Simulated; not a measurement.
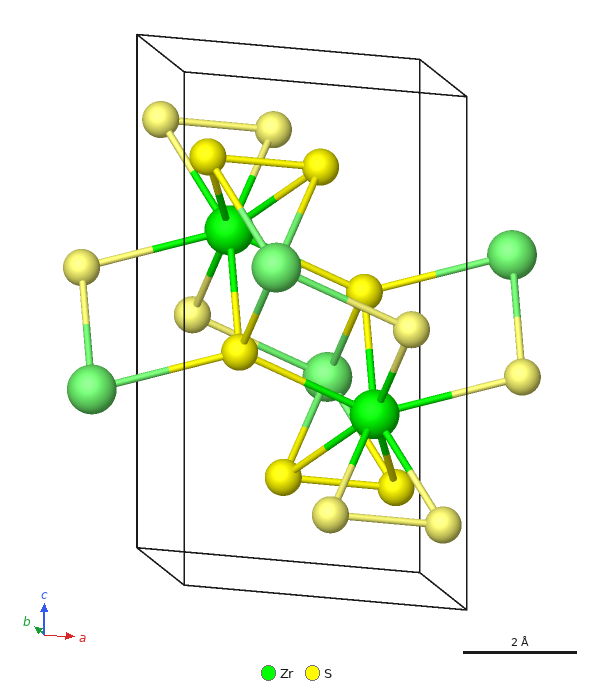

Crystal structure, ball-and-stick style, seen slightly off an axis. The box is the conventional unit cell; atoms on or close to its faces, edges and corners are drawn wherever they repeat. The first bonded neighbours in the surrounding cells are also shown, in fainter colours.

Cell dimensions are a = 5.185 Å, b = 3.650 Å, c = 9.247 Å, α = 90.00°, β = 97.44°, γ = 90.00°.

Sticks mark S–S up to 2.44 Å, S–Zr up to 3.30 Å (cut-off distances).

Question: Count the atoms and give the formula.

Answer: ZrS$_{3}$. The cell holds 2 Zr, 6 S, counting shared atoms by their share.

Question: What space-group symmetry does the structure have?

Answer: P2_1/m (No. 11), with Zr on 2e, S on 2e, S on 2e and S on 2e.

Question: Give the coordination environment of Zr.

Answer: Eight S at about 2.6 to 2.7 Å. Not all metal-metal contacts are counted.

Question: Does the bonding give isolated units, chains, sheets or a framework?

Answer: The bonds build ZrS3 layers parallel to (001).

Provenance: a structure listed in the Materials Project. Earlier steps of the study, as a rule a relaxation of our own, may have changed the cell and positions, so they can lie some per cent off the listed ones. The program was used for an electronic-structure calculation on it.
